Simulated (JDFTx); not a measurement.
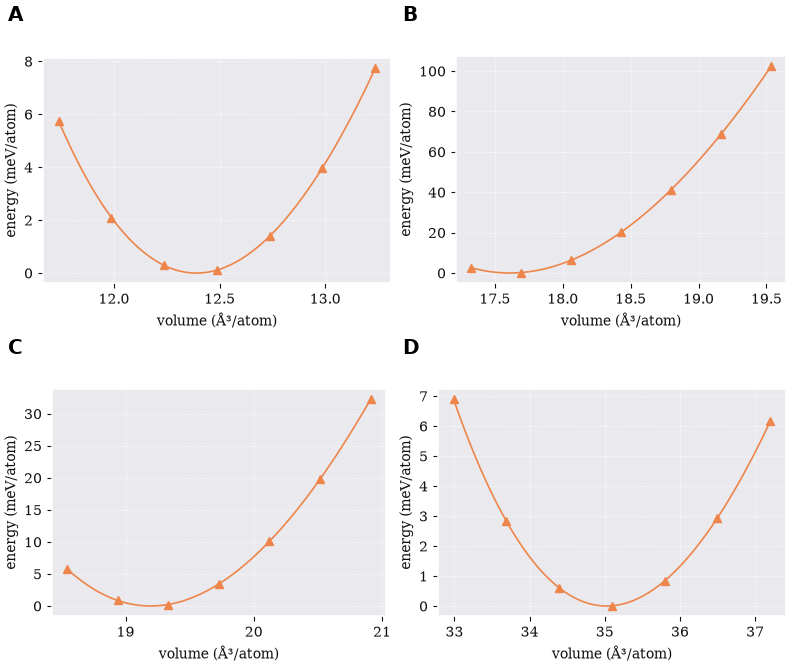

Each panel shows the energy against volume for one of these solids: NaF, Fm-3m (No. 225); Nb, Im-3m (No. 229); RbCl, Fm-3m (No. 225); ZnS, F-43m (No. 216).

Computed with JDFTx 1.7.0 (patched build): plane-wave DFT, no spin polarisation; energies at scaled volumes of the given cell, shape and fractions fixed, counted from the fit's minimum, third-order Birch-Murnaghan fit. Level: PBEsol.

Q: Which panel belongs to which solid?

A: A is NaF (energy from 0.11 meV/atom to 7.74 meV/atom, V0 12.39 Å³/atom, B0 48.5 GPa); B is Nb (energy from 0 meV/atom to 102 meV/atom, V0 17.61 Å³/atom, B0 181 GPa); C is ZnS (energy from 0.23 meV/atom to 32.24 meV/atom, V0 19.2 Å³/atom, B0 78.8 GPa); D is RbCl (energy from 0.01 meV/atom to 6.89 meV/atom, V0 35.02 Å³/atom, B0 16.5 GPa).
